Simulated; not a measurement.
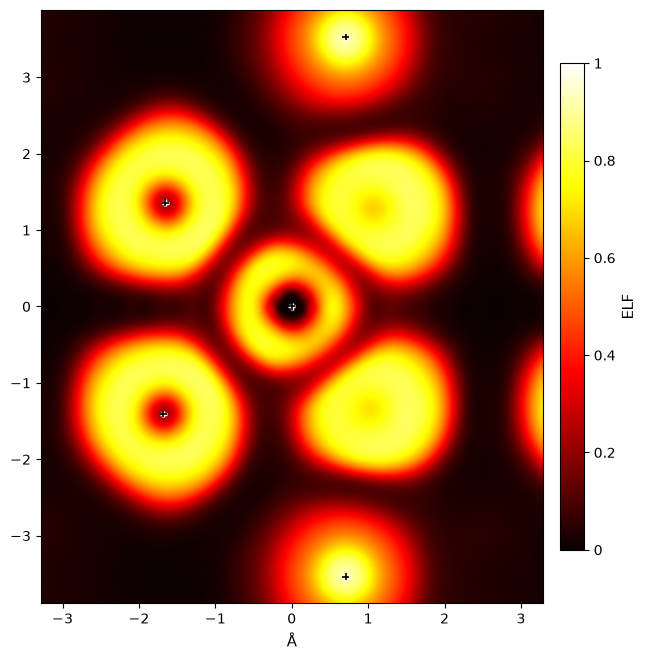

The electron localisation function on a plane through atoms (crosses mark nuclei in the plane).

These are results of an electronic-structure code, Kohn-Sham DFT of a periodic cell, PBE, built-in PAW, not measurements.

Candidates:
A. SnO, a = 3.13 Å, b = 3.13 Å, c = 3.13 Å, α = 90.00°, β = 90.00°, γ = 90.00°. Space group P1; a generated structure, not necessarily the stable one; changed on purpose from its base cell (atoms moved at random by about 0.05 A); not relaxed (largest force 0.3 eV/Å).
B. CdWO$_{4}$, a = 5.04 Å, b = 5.08 Å, c = 5.87 Å, α = 90.00°, β = 90.00°, γ = 91.48°. Space group P1; changed on purpose from its base cell (atoms moved at random by about 0.05 A); not relaxed (largest force 1.9 eV/Å); computed pressure about 6 GPa in this cell.
C. BN, a = 2.51 Å, b = 4.23 Å, c = 2.55 Å, α = 90.00°, β = 118.27°, γ = 90.00°. Space group P2₁; a cell that goes back to a database of computed crystals (as listed there, or changed since), not necessarily the ambient phase.

Which candidate gave the map?

Candidate B: CdWO$_{4}$ on the (11̄0) plane of the conventional cell, which holds W, Cd and O.

Run times: 3 timed runs behind this (PBE single point; inputs of 2 to 12 atoms) took 2 to 27 s of wall time each, on 1 to 4 threads of various Arm Neoverse and Intel Xeon processors. The hosts were shared, so the times are rough. The program was a development build.
